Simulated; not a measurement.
## Au: geometry relaxation (part 1 of 3)

System: Au (slab, 12 atoms in the cell).
Method: DFT PBE+D3(BJ), scalar-relativistic, plane waves, PAW, no spin polarisation.

The structure derives from an entry of the Crystallography Open Database. The input holds or restrains some coordinates. It belongs to a series of runs on one base structure; here: clean slab, lower planes held. Figures and captions count atoms from 1; the log counts them from 0 in places.

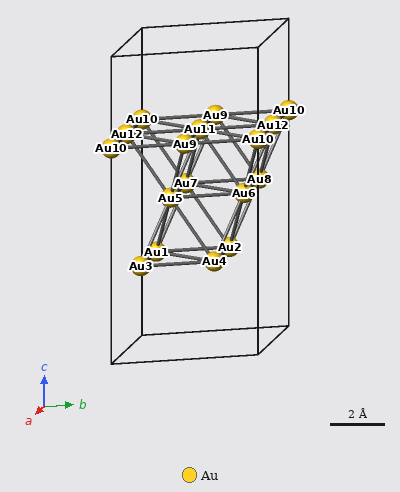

Figure 1. The input geometry (ball-and-stick view of the cell of the calculation, with the vacuum cut short, seen slightly off an axis; atoms are numbered from 1 in the order of the input). An atom can appear more than once, as a periodic image.

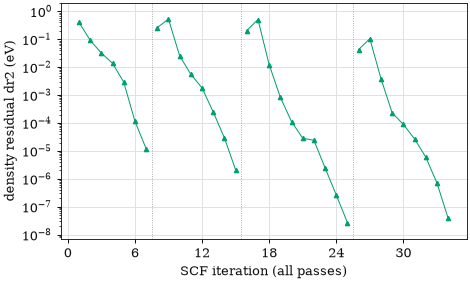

Figure 2. Convergence of the self-consistent field: density residual dr2 against the SCF iteration. The dotted lines part the SCF passes of the relaxation: geometry steps, rejected trials and re-solves on a re-selected basis. The passes take 7, 8, 10 and 9 iterations.

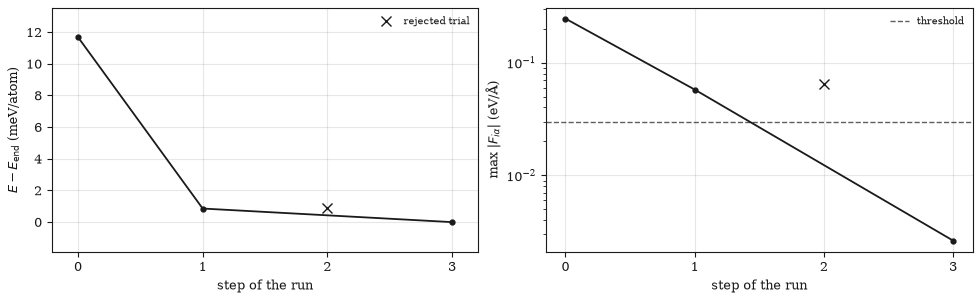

Figure 3. Progress of the restrained relaxation, step by step (the first geometry is step 0 here and step 1 in the log).

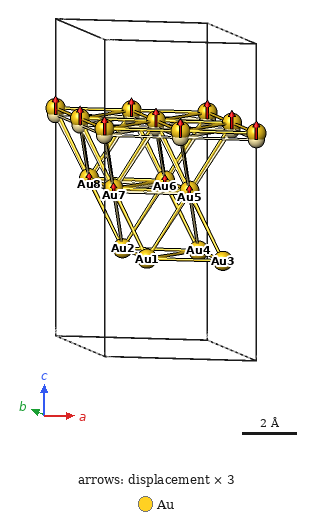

Figure 4. Start (faint) and end (solid) with the displacements as red arrows, magnified 3 times (ball-and-stick view of the cell of the calculation, with the vacuum cut short, seen slightly off an axis). After 3 geometry steps the energy has fallen by 11.7 meV per atom. Largest force component: 0.25 eV/Å at the start, 0.0026 eV/Å at the end. The line search rejected the trial step at point 2 (counted from 0) and went back. The largest moves, 0.25 Å, are those of Au9, Au10, Au11 and Au12. The lattice vectors keep their values. Distances before and after: Au1–Au5 2.901 → 3.004 Å. (Atoms are counted from 1 in the order of the input.)

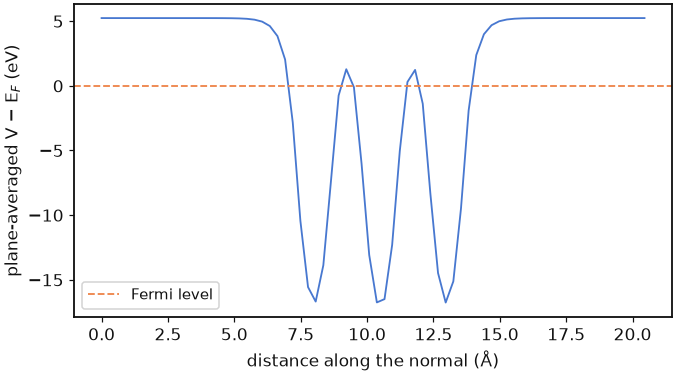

Figure 5. Plane average of the electrostatic potential energy of an electron across the cell, from the Fermi level. The vacuum level lies 5.24 eV above the Fermi level.

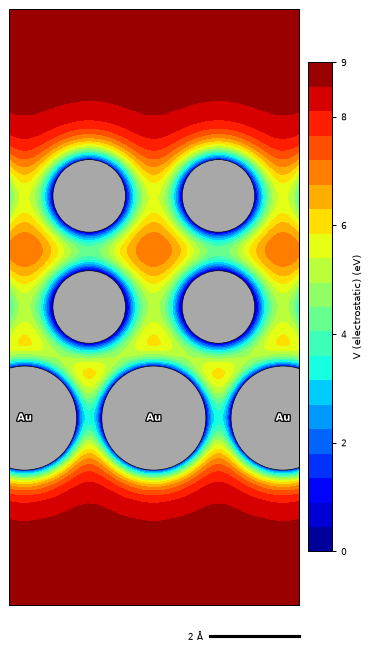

Figure 6. Electrostatic potential (local pseudopotential plus Hartree) felt by an electron on the (100) plane of the calculation cell, a cut from vacuum to vacuum. Grey discs, where drawn, cover atomic cores. Atoms in the plane: Au. In a PAW calculation such maps are meaningful between the atoms, not at the nuclei.

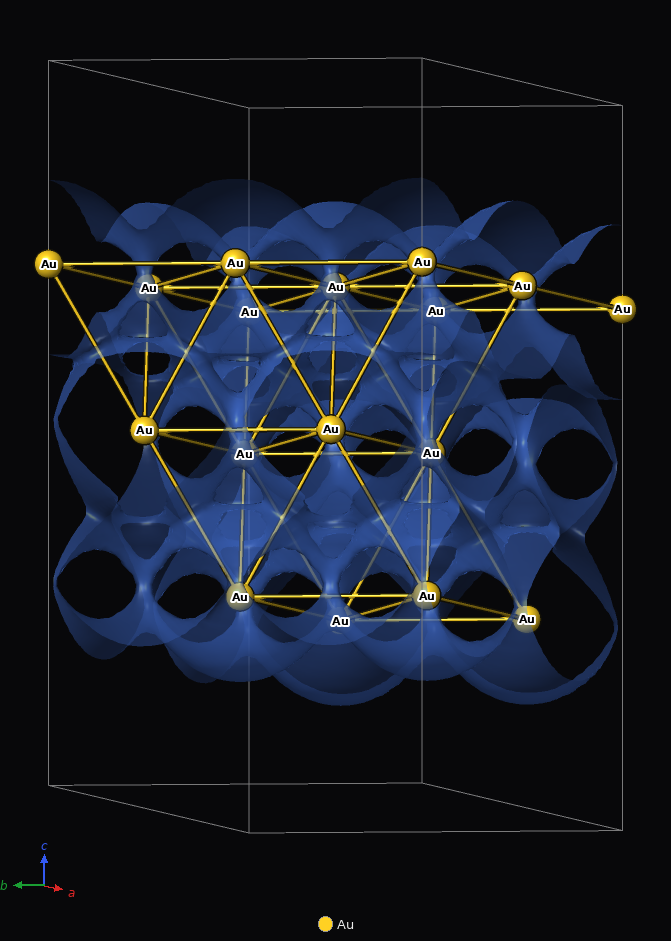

Figure 7. Isosurface of the valence charge density (pseudo) at 0.2 e/Å³ (blue), seen at an oblique angle. Sticks mark near contacts. At this value the density is joined into sheets; it holds about 95 % of the electrons treated as valence (semicore included). On the grid the lowest density along these lines, outside the cores, is 0.27 e/Å³ (Au–Au, 2.90 Å) and 0.23 e/Å³ (Au–Au, 3.00 Å).

These pictures come from the run below.

**Input**
```yaml
crystal:
  lattice:
    - [5.8027911561, 0.0, 0.0]
    - [-2.901395578, 5.025364554, 0.0]
    - [0.0, 0.0, 20.7379591388]
  atoms:
    - { symbol: Au, position: [0.3333333333, 0.1666666667, 0.3857660219] }
    - { symbol: Au, position: [0.3333333333, 0.6666666667, 0.3857660219] }
    - { symbol: Au, position: [0.8333333333, 0.1666666667, 0.3857660219] }
    - { symbol: Au, position: [0.8333333333, 0.6666666667, 0.3857660219] }
    - { symbol: Au, position: [0.6666666667, 0.3333333333, 0.5] }
    - { symbol: Au, position: [0.6666666667, 0.8333333333, 0.5] }
    - { symbol: Au, position: [0.1666666667, 0.3333333333, 0.5] }
    - { symbol: Au, position: [0.1666666667, 0.8333333333, 0.5] }
    - { symbol: Au, position: [0.0, 0.5, 0.6142339781] }
    - { symbol: Au, position: [0.0, 0.0, 0.6142339781] }
    - { symbol: Au, position: [0.5, 0.5, 0.6142339781] }
    - { symbol: Au, position: [0.5, 0.0, 0.6142339781] }
basis:
  ecutwfc: 420
kpoints:
  mp_grid: { grid: [4, 4, 1] }
hamiltonian:
  xc: pbe
  dispersion: d3bj
scf:
  occupations: { method: gaussian, width: 0.1 }
output:
  forces: true
  eigenvalues: true
  write_density: true
  write_potential: true
  elf: true
  volumetric_format: npy
relax:
  adjacent_minimum: "off"
  f_tol: 0.03
  max_steps: 70
  constraints: [{ sites: [0, 1, 2, 3] }]
efield:
  axis: 3
  dipole_correction: true
  ramp_width: 0.04
```

Launch command:
```bash
dft run input.yaml --threads 4 --pin off --max-ram 10240MiB --backend cpu --events-out ev --progress --plain --runs-dir out
```

**The program's output**
```
Engine: dft, x86_64-unknown-linux-gnu
Pseudopotentials: kind: paw
Pseudopotential: Au, paw, valence charge 19, recommended cutoff 420 eV (normal), Au.paw
Functional definition: PBE
  parameter kappa = 0.804
  parameter beta = 0.06672455060314922
  exchange = pbe_x(kappa = kappa, mu = beta*pi^2/3)
  correlation = pbe_c(beta = beta)
Crystal: 12 atoms, lattice volume = 604.743 Å³
Basis set: ecut = 420 eV, 11829 PW (Γ), exchange–correlation on 80×80×288 points (8 copies of the dense FFT grid, shifted against one another)
Bands: 137, of which v1, the nominal top of the filled ones, is band 114 counted from 1 (113 counted from 0)
Symmetry: 24 space group operations
k-points: 4 of 16 (time reversal used)
Non-local potential: Au, projectors of the file, l = 0: 3, l = 1: 2, l = 2: 2, l = 3: 1
PAW form: soft (Blöchl's): semilocal exchange-correlation on the pseudo side does not see the compensation charge
PAW one-centre angular grid: Au, 590 points (default); XC on 64 Gauss nodes
Initial density: superposition of atomic densities (neutral atoms: chi_scale 0, normalization atom), corrected by the library's trained network
Initial wavefunctions: pseudopotential atomic-orbital guess
Functional: x = pbe(κ = 0.804, μ = 0.2195149727645171), c = pbe(β = 0.06672455060314922)
SCF iter   1: F=—  HF=-157794.590598 eV  |F-HF|=—  |Δ(HF+E_count)|=         —  Δρ=2.68e-3  dr2=4.02e-1  ethr=1.77e-3  p=0.000 e·Å  D=3.02e-14 V/Å  ΔV_dip=-0.00 eV  dr2_dipole=2.20e-8  V_vac-E_F(+/−)=4.74/4.74 eV  ⟨swp⟩=7.0  Hψ=2232  notcnv=0  defer=17
efield: sawtooth ramp at fractional position 0.9800 (placed from the atoms, in the widest stretch of the axis that holds none; the zero of the levels goes with the place), width 0.0400; the density the first Hamiltonian is built on has a dipole p = 0.000 e·Å; the dipole correction subtracts the counter field D = 3.02e-14 V/Å, which shifts the + side's vacuum level by -0.00 eV against the − side's; the planar-averaged density in the ramp window peaks in size at 2.3e-5 e/Å³
preconditioner: auto → LDOS  [metal: Δε(μ)=0.043 eV  Ē_g=8.569 eV  σ=0.100 eV  W_gap=0.24  n_scr=122 (ndim 8)  ℏωp=17.3 eV  f_vac=0.600  D(μ)=15.60/eV (n_scr^D=80)  β→1.0]
SCF iter   2: F=—  HF=-157794.598451 eV  |F-HF|=—  |Δ(HF+E_count)|=   7.85e-3  Δρ=3.19e-3  dr2=9.22e-2  ethr=1.76e-4  p=0.000 e·Å  D=3.80e-6 V/Å  ΔV_dip=-0.00 eV  dr2_dipole=1.63e-6  V_vac-E_F(+/−)=5.07/5.07 eV  ⟨swp⟩=2.0  Hψ=921  notcnv=0  defer=57
SCF iter   3: F=—  HF=-157794.582223 eV  |F-HF|=—  |Δ(HF+E_count)|=   1.62e-2  Δρ=9.63e-4  dr2=3.21e-2  ethr=4.04e-5  p=0.000 e·Å  D=2.85e-5 V/Å  ΔV_dip=-0.00 eV  dr2_dipole=1.17e-7  V_vac-E_F(+/−)=5.06/5.06 eV  ⟨swp⟩=2.0  Hψ=749  notcnv=0  defer=57
SCF iter   4: F=—  HF=-157794.580202 eV  |F-HF|=—  |Δ(HF+E_count)|=   2.02e-3  Δρ=6.98e-4  dr2=1.38e-2  ethr=1.41e-5  p=-0.000 e·Å  D=-2.15e-5 V/Å  ΔV_dip=0.00 eV  dr2_dipole=2.88e-7  V_vac-E_F(+/−)=5.11/5.11 eV  ⟨swp⟩=2.0  Hψ=526  notcnv=0  defer=57
SCF iter   5: F=—  HF=-157794.579069 eV  |F-HF|=—  |Δ(HF+E_count)|=   1.13e-3  Δρ=3.09e-4  dr2=2.92e-3  ethr=6.06e-6  p=0.000 e·Å  D=1.63e-5 V/Å  ΔV_dip=-0.00 eV  dr2_dipole=3.94e-7  V_vac-E_F(+/−)=5.15/5.15 eV  ⟨swp⟩=2.0  Hψ=727  notcnv=0  defer=57
SCF iter   6: F=—  HF=-157794.578764 eV  |F-HF|=—  |Δ(HF+E_count)|=   3.05e-4  Δρ=1.08e-4  dr2=1.17e-4  ethr=1.28e-6  p=-0.000 e·Å  D=-3.45e-5 V/Å  ΔV_dip=0.00 eV  dr2_dipole=9.47e-7  V_vac-E_F(+/−)=5.15/5.15 eV  ⟨swp⟩=2.0  Hψ=752  notcnv=0  defer=57
SCF iter   7: F=-157794.578744 eV  HF=-157794.578748 eV  |F-HF|=3.34e-6  |Δ(HF+E_count)|=   1.61e-5  Δρ=3.47e-5  dr2=1.21e-5  ethr=9.87e-9  p=0.000 e·Å  D=2.24e-5 V/Å  ΔV_dip=-0.00 eV  dr2_dipole=4.88e-7  V_vac-E_F(+/−)=5.15/5.15 eV  ⟨swp⟩=23.5  Hψ=6094  notcnv=0
SCF 1 converged in 7 iterations: F = -157794.578744 eV  dr2 = 1.21e-5
  greatest PAW one-centre occupation: 1.000 electrons in one spin orbital (limit 2), on the Au atom at site 3 (counted from 0), in its partial waves of l = 0
relax step   1: F+E_penalty+E_count = -157794.57874437 eV  Δ(F+E_penalty+E_count) = +0.000e0 eV  max|allowed force component| = 2.454e-1 eV/Å  Δτ_max = 0.0000 Å  (7 SCF iters, dr2 threshold 2.25e-5 eV, accepted)
Initial density: handed on by an earlier stage of this run
Initial wavefunctions: those handed on with the density
iter 1 solved again at ethr=1.15e-4 eV; its pass at ethr=3.10e-3 eV (dr2=2.63e-1 eV) is discarded
SCF iter   1: F=—  HF=-157794.781194 eV  |F-HF|=—  |Δ(HF+E_count)|=         —  Δρ=6.54e-3  dr2=2.61e-1  ethr=1.15e-4  p=0.000 e·Å  D=2.69e-5 V/Å  ΔV_dip=-0.00 eV  dr2_dipole=2.64e-2  V_vac-E_F(+/−)=5.14/5.14 eV  ⟨swp⟩=2.0  Hψ=2129  notcnv=0  defer=61
efield: sawtooth ramp at fractional position 0.9800 (handed on by an earlier solve), width 0.0400; the density the first Hamiltonian is built on has a dipole p = 0.000 e·Å; the dipole correction subtracts the counter field D = 2.69e-5 V/Å, which shifts the + side's vacuum level by -0.00 eV against the − side's; the planar-averaged density in the ramp window peaks in size at 9.4e-6 e/Å³
preconditioner: auto → LDOS  [insulator: Δε(μ)=0.239 eV  Ē_g=8.526 eV  σ=0.100 eV  W_gap=0.82  n_scr=122 (ndim 8)  ℏωp=17.3 eV  f_vac=0.591  D(μ)=8.25/eV (n_scr^D=52)  ε∞_Penn≈5.1  β→1.0]
SCF iter   2: F=—  HF=-157794.800440 eV  |F-HF|=—  |Δ(HF+E_count)|=   1.92e-2  Δρ=4.63e-3  dr2=5.28e-1  ethr=1.14e-4  p=0.071 e·Å  D=2.11e-2 V/Å  ΔV_dip=-0.44 eV  dr2_dipole=1.71e-1  V_vac-E_F(+/−)=4.96/5.40 eV  ⟨swp⟩=2.0  Hψ=873  notcnv=0  defer=61  recentre
SCF iter   3: F=—  HF=-157794.713110 eV  |F-HF|=—  |Δ(HF+E_count)|=   8.73e-2  Δρ=1.67e-3  dr2=2.54e-2  ethr=1.14e-4  p=-0.013 e·Å  D=-3.91e-3 V/Å  ΔV_dip=0.08 eV  dr2_dipole=4.19e-3  V_vac-E_F(+/−)=5.30/5.22 eV  ⟨swp⟩=2.0  Hψ=851  notcnv=0  defer=61
SCF iter   4: F=—  HF=-157794.708866 eV  |F-HF|=—  |Δ(HF+E_count)|=   4.24e-3  Δρ=4.15e-4  dr2=5.54e-3  ethr=1.12e-5  p=0.003 e·Å  D=9.26e-4 V/Å  ΔV_dip=-0.02 eV  dr2_dipole=6.70e-4  V_vac-E_F(+/−)=5.25/5.27 eV  ⟨swp⟩=2.2  Hψ=750  notcnv=0  defer=61
SCF iter   5: F=—  HF=-157794.708249 eV  |F-HF|=—  |Δ(HF+E_count)|=   6.17e-4  Δρ=2.12e-4  dr2=1.81e-3  ethr=2.43e-6  p=-0.002 e·Å  D=-4.56e-4 V/Å  ΔV_dip=0.01 eV  dr2_dipole=1.04e-5  V_vac-E_F(+/−)=5.27/5.26 eV  ⟨swp⟩=2.0  Hψ=736  notcnv=0  defer=61
SCF iter   6: F=—  HF=-157794.708750 eV  |F-HF|=—  |Δ(HF+E_count)|=   5.01e-4  Δρ=1.24e-4  dr2=2.48e-4  ethr=7.94e-7  p=-0.001 e·Å  D=-1.96e-4 V/Å  ΔV_dip=0.00 eV  dr2_dipole=1.40e-5  V_vac-E_F(+/−)=5.27/5.27 eV  ⟨swp⟩=2.2  Hψ=704  notcnv=0  defer=66
SCF iter   7: F=—  HF=-157794.708714 eV  |F-HF|=—  |Δ(HF+E_count)|=   3.59e-5  Δρ=4.06e-5  dr2=2.94e-5  ethr=1.09e-7  p=-0.001 e·Å  D=-2.92e-4 V/Å  ΔV_dip=0.01 eV  dr2_dipole=2.94e-8  V_vac-E_F(+/−)=5.27/5.27 eV  ⟨swp⟩=2.0  Hψ=750  notcnv=0  defer=66
SCF iter   8: F=-157794.708717 eV  HF=-157794.708718 eV  |F-HF|=3.99e-7  |Δ(HF+E_count)|=   3.66e-6  Δρ=1.39e-5  dr2=2.11e-6  ethr=1.65e-9  p=-0.001 e·Å  D=-3.44e-4 V/Å  ΔV_dip=0.01 eV  dr2_dipole=2.60e-7  V_vac-E_F(+/−)=5.28/5.27 eV  ⟨swp⟩=22.2  Hψ=5568  notcnv=0
SCF 2 converged in 8 iterations: F = -157794.708717 eV  dr2 = 2.11e-6
  greatest PAW one-centre occupation: 1.000 electrons in one spin orbital (limit 2), on the Au atom at site 11 (counted from 0), in its partial waves of l = 0
relax step   2: F+E_penalty+E_count = -157794.70871716 eV  Δ(F+E_penalty+E_count) = -1.300e-1 eV  max|allowed force component| = 5.770e-2 eV/Å  Δτ_max = 0.1945 Å  (8 SCF iters, dr2 threshold 3.76e-6 eV, accepted)
SCF iter   1: F=—  HF=-157794.743300 eV  |F-HF|=—  |Δ(HF+E_count)|=         —  Δρ=4.32e-3  dr2=2.05e-1  ethr=4.80e-4  p=-0.001 e·Å  D=-3.49e-4 V/Å  ΔV_dip=0.01 eV  dr2_dipole=4.91e-2  V_vac-E_F(+/−)=5.24/5.24 eV  ⟨swp⟩=5.0  Hψ=1357  notcnv=0  defer=62
efield: sawtooth ramp at fractional position 0.9800 (handed on by an earlier solve), width 0.0400; the density the first Hamiltonian is built on has a dipole p = -0.001 e·Å; the dipole correction subtracts the counter field D = -3.49e-4 V/Å, which shifts the + side's vacuum level by +0.01 eV against the − side's; the planar-averaged density in the ramp window peaks in size at 8.5e-6 e/Å³
preconditioner: auto → LDOS  [insulator: Δε(μ)=0.356 eV  Ē_g=8.481 eV  σ=0.100 eV  W_gap=0.82  n_scr=122 (ndim 8)  ℏωp=17.3 eV  f_vac=0.586  D(μ)=7.95/eV (n_scr^D=40)  ε∞_Penn≈5.2  β→1.0]
SCF iter   2: F=—  HF=-157794.796692 eV  |F-HF|=—  |Δ(HF+E_count)|=   5.34e-2  Δρ=4.46e-3  dr2=5.08e-1  ethr=8.99e-5  p=0.085 e·Å  D=2.53e-2 V/Å  ΔV_dip=-0.52 eV  dr2_dipole=1.69e-1  V_vac-E_F(+/−)=4.77/5.29 eV  ⟨swp⟩=2.2  Hψ=1027  notcnv=0  defer=66  recentre
SCF iter   3: F=—  HF=-157794.709920 eV  |F-HF|=—  |Δ(HF+E_count)|=   8.68e-2  Δρ=1.18e-3  dr2=1.24e-2  ethr=8.99e-5  p=-0.000 e·Å  D=-1.60e-5 V/Å  ΔV_dip=0.00 eV  dr2_dipole=2.69e-3  V_vac-E_F(+/−)=5.21/5.21 eV  ⟨swp⟩=2.0  Hψ=868  notcnv=0  defer=66
SCF iter   4: F=—  HF=-157794.707772 eV  |F-HF|=—  |Δ(HF+E_count)|=   2.15e-3  Δρ=2.34e-4  dr2=8.34e-4  ethr=5.43e-6  p=0.004 e·Å  D=1.23e-3 V/Å  ΔV_dip=-0.03 eV  dr2_dipole=1.95e-5  V_vac-E_F(+/−)=5.18/5.21 eV  ⟨swp⟩=2.8  Hψ=885  notcnv=0  defer=66
SCF iter   5: F=—  HF=-157794.707710 eV  |F-HF|=—  |Δ(HF+E_count)|=   6.21e-5  Δρ=6.62e-5  dr2=1.12e-4  ethr=3.66e-7  p=0.001 e·Å  D=4.33e-4 V/Å  ΔV_dip=-0.01 eV  dr2_dipole=2.27e-5  V_vac-E_F(+/−)=5.19/5.20 eV  ⟨swp⟩=2.2  Hψ=735  notcnv=0  defer=66
SCF iter   6: F=—  HF=-157794.707607 eV  |F-HF|=—  |Δ(HF+E_count)|=   1.03e-4  Δρ=3.91e-5  dr2=2.85e-5  ethr=4.91e-8  p=0.002 e·Å  D=6.61e-4 V/Å  ΔV_dip=-0.01 eV  dr2_dipole=7.31e-7  V_vac-E_F(+/−)=5.19/5.21 eV  ⟨swp⟩=2.0  Hψ=713  notcnv=0  defer=66
SCF iter   7: F=—  HF=-157794.708237 eV  |F-HF|=—  |Δ(HF+E_count)|=   6.30e-4  Δρ=1.90e-5  dr2=2.40e-5  ethr=1.25e-8  p=0.002 e·Å  D=5.28e-4 V/Å  ΔV_dip=-0.01 eV  dr2_dipole=5.23e-6  V_vac-E_F(+/−)=5.19/5.20 eV  ⟨swp⟩=2.0  Hψ=805  notcnv=0  defer=66
SCF iter   8: F=—  HF=-157794.708235 eV  |F-HF|=—  |Δ(HF+E_count)|=   1.64e-6  Δρ=1.05e-5  dr2=2.47e-6  ethr=1.05e-8  p=0.002 e·Å  D=6.22e-4 V/Å  ΔV_dip=-0.01 eV  dr2_dipole=2.40e-7  V_vac-E_F(+/−)=5.19/5.20 eV  ⟨swp⟩=2.0  Hψ=579  notcnv=0  defer=66
SCF iter   9: F=—  HF=-157794.708235 eV  |F-HF|=—  |Δ(HF+E_count)|=   3.37e-8  Δρ=4.02e-6  dr2=2.63e-7  ethr=1.08e-9  p=0.002 e·Å  D=6.17e-4 V/Å  ΔV_dip=-0.01 eV  dr2_dipole=1.18e-8  V_vac-E_F(+/−)=5.19/5.20 eV  ⟨swp⟩=2.0  Hψ=720  notcnv=0  defer=66
SCF iter  10: F=-157794.708235 eV  HF=-157794.708235 eV  |F-HF|=4.49e-8  |Δ(HF+E_count)|=   1.45e-7  Δρ=1.46e-6  dr2=2.69e-8  ethr=4.39e-11  p=0.002 e·Å  D=6.22e-4 V/Å  ΔV_dip=-0.01 eV  dr2_dipole=4.11e-9  V_vac-E_F(+/−)=5.19/5.20 eV  ⟨swp⟩=21.2  Hψ=4606  notcnv=0
SCF 3 converged in 10 iterations: F = -157794.708235 eV  dr2 = 2.69e-8
relax step   3: F+E_penalty+E_count = -157794.70823540 eV  Δ(F+E_penalty+E_count) = +4.818e-4 eV  max|allowed force component| = 6.465e-2 eV/Å  Δτ_max = 0.1137 Å  (10 SCF iters, rejected (line search))
```

A run of the PBE+D3(BJ) relaxation behind this (12 atoms in its input) took 48 s of wall time on 4 threads of Arm Neoverse V1, with a peak memory of 1.4 GiB. The host was shared with other jobs. The program was a development build.
